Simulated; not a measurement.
**Geometry relaxation, with input and output: Sn3O4 (part 2 of 2)**

The same run, continued: Sn3O4 (14 atoms in the cell); DFT PBE, scalar-relativistic, plane waves, PAW, no spin polarisation; cutoff 420 eV, 6×6×6 k-mesh, Gaussian smearing of 0.1 eV. The structure derives from a Materials Project entry. It belongs to a series of runs on one base structure; here: volume × 1.06, shape and atoms relaxed.

Geometry of the input (Å; fractional positions):
```
7.3561  0.0000  0.0075
0.0000  5.9658  0.0000
-0.0064  0.0000  6.1966
Sn 0.7977  0.5000  0.2500
Sn 0.2023  0.5000  0.2500
Sn 0.2023  0.5000  0.7500
Sn 0.7977  0.5000  0.7500
Sn 0.5000  0.0000  0.0000
Sn 0.5000  0.0000  0.5000
O  0.7185  0.2759  1.0000
O  0.2815  0.2759  0.5000
O  0.2815  0.7241  -0.0000
O  0.7185  0.7241  0.5000
O  0.2813  0.2758  -0.0000
O  0.7187  0.2758  0.5000
O  0.7187  0.7242  1.0000
O  0.2813  0.7242  0.5000
```

```
basis re-selected at this cell: Δ(F+E_penalty+E_count) = -4.883e-5 eV, ΔP = +0.000 GPa vs the last step (what re-selecting the basis moved, of the pressure what is left beyond the Pulay correction that the steps carried, after the strain that the cell walked since its last selection, with what the two solves' SCF thresholds leave and, on support functions, any second-order correction that the steps lacked; it is no measure of the basis error at this ecutwfc). This SCF's stress stands 8.10e-3 GPa from its target on what of the cell is left free (relax.cell.stress_tol is 1.00e-1 GPa) and its largest allowed force component is 8.42e-3 eV/Å (relax.f_tol is 1.00e-2 eV/Å): within both
SCF converged after 4 iterations
Free energy (F): -40681.008021 eV
Harris-Foulkes:  -40681.008021 eV  (|F-HF|=1.90e-9)
Internal energy: -40681.004811 eV  (E = F + TS)
E sigma→0 (E₀):  -40681.006416 eV
Entropy (-TS):   -0.003209 eV (-0.229 meV/atom)
Fermi energy:    6.119442 eV
--- Per-component energies (eV) ---
  E_band       = -933.745748
  E_kinetic    = 2506.972532
  E_local      = -11302.868381  (includes V_loc(G=0)·N_el)
  E_nonlocal   = 198.195762
  E_hartree    = 5718.537846
  E_xc         = -2870.402028
  E_vxc        = -1311.728059  (∫ρ·V_xc dr)
  E_paw        = -26110.481215  (= ΣΔE_a)
  E_vpaw       = -2461.411466  (= ΣTr[D̂ρ^β])
  E_aug_tail   = 0.019095  (compensation charges beyond the density's cutoff)
  E_ewald      = -8820.978422
  E_smearing   = -0.003209  (= −TS)
  E_closure    = 0.000000  (closes the sum)
  Σ components = -40681.008021   (vs F -40681.008021, Δ=0.00e0)
--- Forces (eV/Å), atoms counted from 1 ---
  atom   1  Sn    -0.00180665     0.00000018     0.00002756
  atom   2  Sn     0.00180665     0.00000018    -0.00002756
  atom   3  Sn     0.00180665    -0.00000018    -0.00002756
  atom   4  Sn    -0.00180665    -0.00000018     0.00002756
  atom   5  Sn     0.00000000     0.00000000     0.00000000
  atom   6  Sn     0.00000000     0.00000000     0.00000000
  atom   7  O      0.00572550     0.00792077    -0.00000933
  atom   8  O     -0.00572550     0.00792077     0.00000933
  atom   9  O     -0.00572550    -0.00792077     0.00000933
  atom  10  O      0.00572550    -0.00792077    -0.00000933
  atom  11  O     -0.00541300     0.00841956     0.00000950
  atom  12  O      0.00541300     0.00841956    -0.00000950
  atom  13  O      0.00541300    -0.00841956    -0.00000950
  atom  14  O     -0.00541300    -0.00841956     0.00000950
  max |Σ_I F_I| component: 3.47e-18 eV/Å
--- Stress (GPa, compression-positive) ---
       -3.957067       0.000000       0.000072
        0.000000      -3.972990       0.000000
        0.000072       0.000000      -3.964614
  P = ⅓ Tr σ = -3.9649 GPa (-39.649 kbar)
--- Band table (eV; the first three rows and the last of 80) ---
  k-point 0: bands = ["-15.5526", "-15.5335", "-15.4457", "-15.3381", "-15.2207", "-15.1385", "-15.0931", "-15.0872", "-15.0646", "-15.0096", "-15.0081", "-14.9651", "-14.9444", "-14.9400", "-14.9377", "-14.9352", "-14.9042", "-14.8980", "-14.7976", "-14.7958", "-14.7738", "-14.7458", "-14.7098", "-14.6654", "-14.6617", "-14.6367", "-14.6250", "-14.5610", "-14.5559", "-14.4996", "-12.1294", "-11.9051", "-11.5371", "-11.4412", "-11.2825", "-10.9641", "-10.2599", "-9.9884", "-2.6609", "-1.6675", "-0.8126", "-0.5581", "-0.4648", "0.7817", "0.8026", "1.4447", "1.6998", "1.8065", "1.9358", "2.8502", "3.0934", "3.2593", "3.2739", "3.3120", "3.4208", "3.7949", "4.1106", "4.1267", "4.2924", "4.3426", "4.5151", "4.7807", "4.8473", "5.0272", "5.6454", "5.9364", "6.2854", "6.4725", "8.7817", "8.9392", "9.0026", "9.9849", "10.2416", "11.6393", "11.6720", "11.9806", "12.2459", "12.6577", "12.7554", "12.9279"]
  k-point 1: bands = ["-15.5233", "-15.5034", "-15.4193", "-15.3079", "-15.2166", "-15.1310", "-15.1073", "-15.0962", "-15.0908", "-15.0097", "-15.0025", "-14.9793", "-14.9708", "-14.9485", "-14.9421", "-14.9333", "-14.9131", "-14.9029", "-14.8190", "-14.8022", "-14.7772", "-14.7394", "-14.7109", "-14.6587", "-14.6547", "-14.6358", "-14.6257", "-14.5681", "-14.5632", "-14.5194", "-12.0946", "-11.8770", "-11.5830", "-11.4761", "-11.2103", "-10.8964", "-10.3269", "-10.0531", "-2.5843", "-1.6159", "-0.7204", "-0.6420", "-0.4483", "0.7161", "0.8378", "1.5777", "1.8347", "1.8575", "1.9221", "2.7933", "2.9150", "3.0969", "3.1005", "3.3094", "3.4651", "4.0415", "4.0719", "4.0762", "4.0892", "4.1788", "4.5330", "4.7624", "4.7886", "4.8603", "5.0148", "6.2261", "6.7930", "7.0892", "8.7633", "9.1527", "9.1945", "10.0025", "10.3779", "11.4936", "11.6325", "11.8682", "12.2724", "12.6526", "12.9351", "13.0018"]
  k-point 2: bands = ["-15.4406", "-15.4186", "-15.3508", "-15.2290", "-15.2219", "-15.1922", "-15.1756", "-15.1184", "-15.0895", "-15.0173", "-15.0134", "-15.0071", "-14.9781", "-14.9565", "-14.9476", "-14.9437", "-14.9224", "-14.9172", "-14.8756", "-14.8653", "-14.7285", "-14.7222", "-14.7141", "-14.6399", "-14.6357", "-14.6336", "-14.6278", "-14.5876", "-14.5829", "-14.5736", "-11.9967", "-11.7987", "-11.7028", "-11.5682", "-11.0174", "-10.7144", "-10.5098", "-10.2294", "-2.3624", "-1.6961", "-0.5633", "-0.5296", "-0.4144", "0.4140", "1.0180", "1.9184", "1.9918", "2.0268", "2.1917", "2.2108", "2.6822", "2.7693", "3.1789", "3.1826", "3.4577", "3.5881", "3.8254", "3.8979", "3.9403", "3.9729", "4.5804", "4.7126", "4.8929", "4.9708", "4.9814", "6.0180", "7.4608", "8.5324", "8.5907", "9.4821", "9.8207", "10.0729", "10.7840", "11.3337", "11.3825", "11.5736", "11.9228", "12.3441", "12.6386", "12.8728"]
  k-point 79: bands = ["-15.3022", "-15.3022", "-15.2949", "-15.2949", "-15.2804", "-15.2804", "-15.1469", "-15.1469", "-15.0600", "-15.0600", "-15.0143", "-15.0143", "-14.9558", "-14.9558", "-14.9537", "-14.9537", "-14.9356", "-14.9356", "-14.9029", "-14.9029", "-14.7576", "-14.7576", "-14.6353", "-14.6353", "-14.6295", "-14.6295", "-14.6137", "-14.6137", "-14.6101", "-14.6101", "-11.7402", "-11.7402", "-11.5292", "-11.5292", "-10.8398", "-10.8398", "-10.7364", "-10.7364", "-1.0952", "-1.0952", "-0.4886", "-0.4886", "-0.3908", "-0.3908", "1.3685", "1.3685", "1.8322", "1.8322", "2.2761", "2.2761", "2.4099", "2.4099", "2.9227", "2.9227", "3.1338", "3.1338", "3.1364", "3.1364", "4.2404", "4.2404", "4.3819", "4.3819", "5.3781", "5.3781", "5.9718", "5.9718", "8.1011", "8.1011", "10.3165", "10.3165", "10.4900", "10.4900", "10.8882", "10.8882", "10.9715", "10.9715", "11.7342", "11.7342", "11.9581", "11.9581"]
--- Relaxed structure (5 steps of the walk, 4 accepted, 1 SCFs on fresh bases) ---
  F+E_penalty+E_count = -40681.00802064 eV   max|allowed force component| = 8.420e-3 eV/Å   (the final SCF, on the basis selected at the relaxed cell)
  cell:  # Å, volume = 271.9393 Å³
    - [7.37569070954244, 2.1804120055596957e-20, 0.007568027623475135]
    - [2.239758387997722e-20, 5.970919884778585, -4.642601210885534e-18]
    - [-0.006344324103749586, -4.822170359540073e-18, 6.174866647879241]
  atoms:
    - { symbol: Sn, position: [0.7963691997415454, 0.4999999965661751, 0.2499997264478506] }
    - { symbol: Sn, position: [0.20363080025845443, 0.4999999965661751, 0.25000027355214943] }
    - { symbol: Sn, position: [0.20363080025845448, 0.500000003433825, 0.7500002735521497] }
    - { symbol: Sn, position: [0.7963691997415455, 0.500000003433825, 0.7499997264478508] }
    - { symbol: Sn, position: [0.5, -2.109423232368247e-20, 1.0842021724855044e-19] }
    - { symbol: Sn, position: [0.5, -2.109423232368241e-20, 0.5000000000000001] }
    - { symbol: O, position: [0.7172643610094436, 0.2778094267001179, 1.0000000518423005] }
    - { symbol: O, position: [0.28273563899055637, 0.2778094267001179, 0.4999999481576997] }
    - { symbol: O, position: [0.28273563899055626, 0.7221905732998822, -5.1842300428993175e-8] }
    - { symbol: O, position: [0.7172643610094436, 0.7221905732998822, 0.5000000518423006] }
    - { symbol: O, position: [0.2826516891905589, 0.2777407459235833, -5.286812654233799e-8] }
    - { symbol: O, position: [0.7173483108094413, 0.2777407459235833, 0.5000000528681267] }
    - { symbol: O, position: [0.7173483108094414, 0.7222592540764168, 1.0000000528681265] }
    - { symbol: O, position: [0.2826516891905589, 0.7222592540764168, 0.4999999471318737] }
```

Trajectory as extended XYZ (Å, eV, eV/Å), 6 frames, from step=1 to step=6
```
14
Lattice="7.3561 0.0000 0.0075 0.0000 5.9658 0.0000 -0.0064 0.0000 6.1966" Properties=species:S:1:pos:R:3:forces:R:3 step=1 energy=-40680.99358 pressure_GPa=-4.54
Sn    5.8665    2.9829    1.5551   -0.1984   0.0000  -0.0001
Sn    1.4864    2.9829    1.5506    0.1984   0.0000   0.0001
Sn    1.4832    2.9829    4.6489    0.1984   0.0000   0.0001
Sn    5.8633    2.9829    4.6534   -0.1984   0.0000  -0.0001
Sn    3.6781    0.0000    0.0037    0.0000   0.0000   0.0000
Sn    3.6748    0.0000    3.1020    0.0000   0.0000   0.0000
O     5.2790    1.6460    6.2019    0.0542   0.1945   0.0000
O     2.0674    1.6460    3.1004   -0.0542   0.1945   0.0000
O     2.0707    4.3198    0.0021   -0.0542  -0.1945   0.0000
O     5.2822    4.3198    3.1037    0.0542  -0.1945   0.0000
O     2.0696    1.6453    0.0021   -0.0534   0.1953   0.0000
O     5.2833    1.6453    3.1037    0.0534   0.1953   0.0000
O     5.2801    4.3205    6.2019    0.0534  -0.1953   0.0000
O     2.0663    4.3205    3.1004   -0.0534  -0.1953   0.0000
14
Lattice="7.3855 0.0000 0.0076 0.0000 5.9640 0.0000 -0.0063 0.0000 6.1738" Properties=species:S:1:pos:R:3:forces:R:3 step=2 energy=-40680.99753 pressure_GPa=-3.69
Sn    5.8602    2.9820    1.5495    0.2209   0.0000   0.0003
Sn    1.5221    2.9820    1.5451   -0.2209   0.0000  -0.0003
Sn    1.5190    2.9820    4.6320   -0.2209   0.0000  -0.0003
Sn    5.8571    2.9820    4.6364    0.2209   0.0000   0.0003
Sn    3.6928    0.0000    0.0038    0.0000   0.0000   0.0000
Sn    3.6896    0.0000    3.0907    0.0000   0.0000   0.0000
O     5.2764    1.6566    6.1792    0.0129  -0.0063   0.0000
O     2.0996    1.6566    3.0891   -0.0129  -0.0063   0.0000
O     2.1028    4.3073    0.0022   -0.0129   0.0063   0.0000
O     5.2796    4.3073    3.0923    0.0129   0.0063   0.0000
O     2.1019    1.6561    0.0022   -0.0125  -0.0058   0.0000
O     5.2804    1.6561    3.0923    0.0125  -0.0058   0.0000
O     5.2773    4.3079    6.1792    0.0125   0.0058   0.0000
O     2.0987    4.3079    3.0891   -0.0125   0.0058   0.0000
14
Lattice="7.3766 0.0000 0.0076 0.0000 5.9633 0.0000 -0.0064 0.0000 6.1820" Properties=species:S:1:pos:R:3:forces:R:3 step=3 energy=-40681.00705 pressure_GPa=-4.00
Sn    5.8720    2.9816    1.5515   -0.0219   0.0000   0.0000
Sn    1.5014    2.9816    1.5471    0.0219   0.0000   0.0000
Sn    1.4982    2.9816    4.6381    0.0219   0.0000   0.0000
Sn    5.8688    2.9816    4.6425   -0.0219   0.0000   0.0000
Sn    3.6883    0.0000    0.0038    0.0000   0.0000   0.0000
Sn    3.6851    0.0000    3.0948    0.0000   0.0000   0.0000
O     5.2806    1.6566    6.1875    0.0333   0.0140   0.0000
O     2.0865    1.6566    3.0932   -0.0333   0.0140   0.0000
O     2.0896    4.3067    0.0021   -0.0333  -0.0140   0.0000
O     5.2837    4.3067    3.0964    0.0333  -0.0140   0.0000
O     2.0889    1.6561    0.0021   -0.0328   0.0145   0.0000
O     5.2845    1.6561    3.0964    0.0328   0.0145   0.0000
O     5.2814    4.3072    6.1875    0.0328  -0.0145   0.0000
O     2.0857    4.3072    3.0932   -0.0328  -0.0145   0.0000
14
Lattice="7.3660 0.0000 0.0076 0.0000 5.9756 0.0000 -0.0063 0.0000 6.1782" Properties=species:S:1:pos:R:3:forces:R:3 step=4 energy=-40681.00624 pressure_GPa=-3.84 accepted=F
Sn    5.8636    2.9878    1.5506    0.0736   0.0000   0.0001
Sn    1.4991    2.9878    1.5461   -0.0736   0.0000  -0.0001
Sn    1.4960    2.9878    4.6352   -0.0736   0.0000  -0.0001
Sn    5.8605    2.9878    4.6397    0.0736   0.0000   0.0001
Sn    3.6830    0.0000    0.0038    0.0000   0.0000   0.0000
Sn    3.6798    0.0000    3.0929    0.0000   0.0000   0.0000
O     5.2828    1.6637    6.1836   -0.0499  -0.0638   0.0000
O     2.0737    1.6637    3.0912    0.0499  -0.0638   0.0000
O     2.0768    4.3119    0.0021    0.0499   0.0638   0.0000
O     5.2859    4.3119    3.0945   -0.0499   0.0638   0.0000
O     2.0764    1.6634    0.0021    0.0498  -0.0630   0.0000
O     5.2863    1.6634    3.0945   -0.0498  -0.0630   0.0000
O     5.2832    4.3122    6.1836   -0.0498   0.0630   0.0000
O     2.0733    4.3122    3.0912    0.0498   0.0630   0.0000
14
Lattice="7.3757 0.0000 0.0076 0.0000 5.9709 0.0000 -0.0063 0.0000 6.1749" Properties=species:S:1:pos:R:3:forces:R:3 step=5 energy=-40681.00797 pressure_GPa=-3.97
Sn    5.8722    2.9855    1.5497   -0.0018   0.0000   0.0000
Sn    1.5003    2.9855    1.5453    0.0018   0.0000   0.0000
Sn    1.4972    2.9855    4.6327    0.0018   0.0000   0.0000
Sn    5.8690    2.9855    4.6372   -0.0018   0.0000   0.0000
Sn    3.6878    0.0000    0.0038    0.0000   0.0000   0.0000
Sn    3.6847    0.0000    3.0912    0.0000   0.0000   0.0000
O     5.2840    1.6588    6.1803    0.0058   0.0079   0.0000
O     2.0822    1.6588    3.0896   -0.0058   0.0079   0.0000
O     2.0854    4.3121    0.0021   -0.0058  -0.0079   0.0000
O     5.2871    4.3121    3.0929    0.0058  -0.0079   0.0000
O     2.0848    1.6584    0.0021   -0.0055   0.0084   0.0000
O     5.2878    1.6584    3.0929    0.0055   0.0084   0.0000
O     5.2846    4.3126    6.1803    0.0055  -0.0084   0.0000
O     2.0816    4.3126    3.0896   -0.0055  -0.0084   0.0000
14
Lattice="7.3757 0.0000 0.0076 0.0000 5.9709 0.0000 -0.0063 0.0000 6.1749" Properties=species:S:1:pos:R:3:forces:R:3 step=6 energy=-40681.00802 pressure_GPa=-3.96
Sn    5.8722    2.9855    1.5497   -0.0018   0.0000   0.0000
Sn    1.5003    2.9855    1.5453    0.0018   0.0000   0.0000
Sn    1.4972    2.9855    4.6327    0.0018   0.0000   0.0000
Sn    5.8690    2.9855    4.6372   -0.0018   0.0000   0.0000
Sn    3.6878    0.0000    0.0038    0.0000   0.0000   0.0000
Sn    3.6847    0.0000    3.0912    0.0000   0.0000   0.0000
O     5.2840    1.6588    6.1803    0.0057   0.0079   0.0000
O     2.0822    1.6588    3.0896   -0.0057   0.0079   0.0000
O     2.0854    4.3121    0.0021   -0.0057  -0.0079   0.0000
O     5.2871    4.3121    3.0929    0.0057  -0.0079   0.0000
O     2.0848    1.6584    0.0021   -0.0054   0.0084   0.0000
O     5.2878    1.6584    3.0929    0.0054   0.0084   0.0000
O     5.2846    4.3126    6.1803    0.0054  -0.0084   0.0000
O     2.0816    4.3126    3.0896   -0.0054  -0.0084   0.0000
```

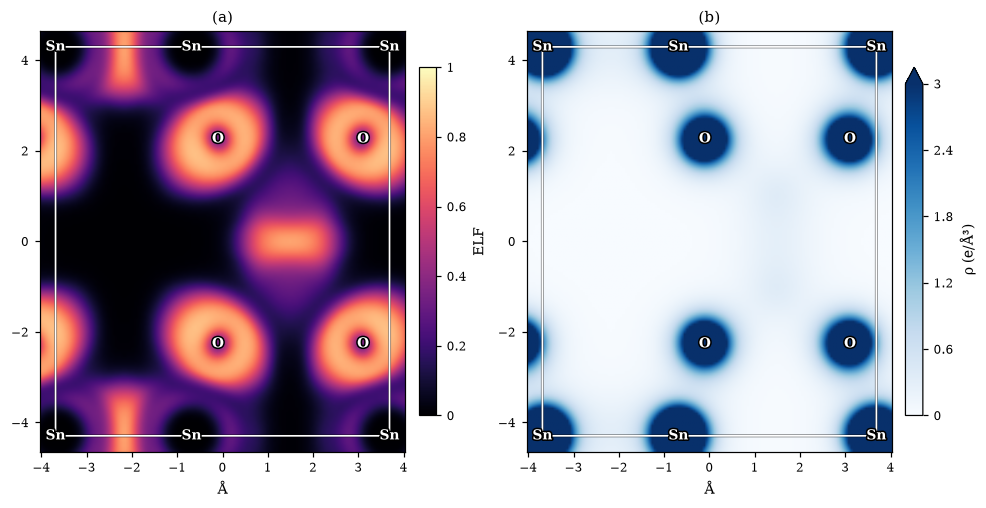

Fig. 1: (a) ELF; (b) valence electron density on the (011) plane of the calculation cell. Atoms in the plane: Sn and O. Sn–O (2.12 Å): ρ is about 0.6 e/Å³ halfway; the ELF is about 0.25 at the midpoint (a polar contact without a shared pair, in a metal). The density dies away to nearly zero in the voids. The plotted fields are those of the smooth pseudo-waves, so they aren't physical inside the PAW spheres.

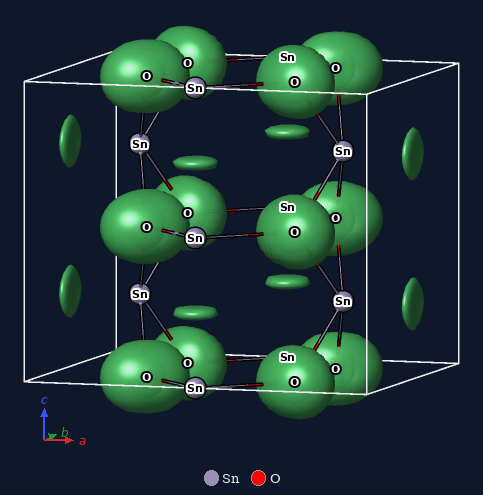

Fig. 2: Isosurface of the ELF at 0.75 (green), seen slightly off an axis. Only the valence region is drawn (cores and ρ < 0.01 e/Å³ removed). Sticks mark near contacts. The outline is the calculation cell. Values along some short contacts: Sn–O (2.12 Å): the ELF is about 0.25 at the midpoint (no shared pair; the contact is polar). Sn–O (2.31 Å): the ELF peaks at about 0.80 in the valence shell of O, 0.6 Å from its nucleus, and drops to about 0.20 between the two atoms (no shared pair; the contact is polar).

Time and hardware: the PBE fixed-volume relaxation behind this (14 atoms in its input) needed 6.3 min (wall time) on 4 threads of Intel Xeon at 2.5 GHz (Skylake/Cascade Lake), with a peak memory of 1.6 GiB. Command: `dft run input.yaml --threads 4 --pin off --max-ram 10240MiB --backend cpu --events-out ev --progress --plain --runs-dir out`. The host was shared, so the time is rough. The program was a development build.
